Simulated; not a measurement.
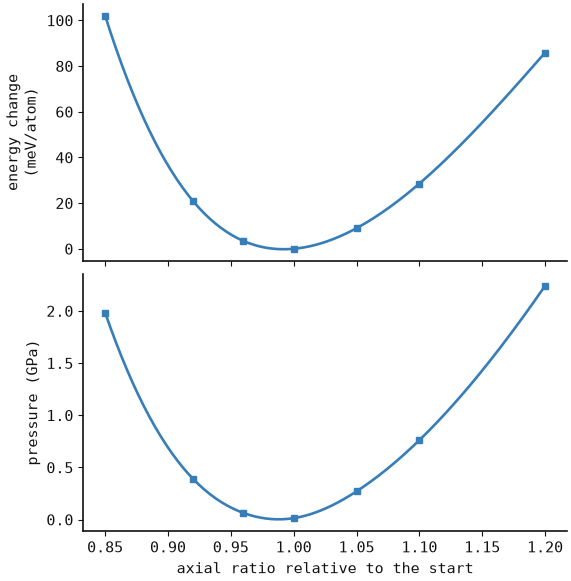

The picture above shows the energy change and pressure against relative axial ratio for Sn, space group I4_1/amd (No. 141).

Starting cell:
```xyz
2
Lattice="-2.9643 2.9643 1.6163 2.9643 -2.9643 1.6163 2.9643 2.9643 -1.6163" Properties=species:S:1:pos:R:3 pbc="T T T"
Sn    0.0000    2.9643    0.8082
Sn    0.0000    0.0000    0.0000
```

How it was computed, with an electronic-structure code: deformation of a crystal at fixed volume, lengths along the axis scaled against those across it, fractional coordinates fixed, by plane-wave density functional theory with PAW datasets, free energies less that of the undisturbed cell, pressure positive in compression; scalar-relativistic. Level: PBE, no spin polarisation.

- wave cutoff: 420 eV
- k mesh: 24×24×24
- occupations: Gaussian
- smearing width: 0.15 eV
- k shift: (0, 0, 0) (mesh steps)
- start: relaxed
- path: tetragonal
- axis direction: (0, 0, 1) (Cartesian unit vector)

> Where is the energy change lowest, and are there other minima?

The lowest computed point is at relative axial ratio 1.00 (0 meV/atom), in a single well.

> What does the pressure do across the range?

It goes from 1.984 GPa at relative axial ratio 0.85 to 2.241 GPa at 1.20, not monotonically, with a low of 0.013 GPa at 1.00.

Caveats: the atomic fractions, and in a volume scan the shape, are frozen while scaling, which makes layered, chain and framework solids too stiff.

Time and hardware: 7 of the runs behind this (PBE single point; inputs of 2 atoms) took 53 to 81 s of wall time each (median 64 s), on one thread of Intel Xeon Platinum 8259CL (Skylake/Cascade Lake). Launch command: `dft run input.yaml --threads 1 --pin off --max-ram 2560MiB --backend cpu --events-out ev --progress --plain --runs-dir out`. The hosts were shared, so the times are rough. The program was a development build.
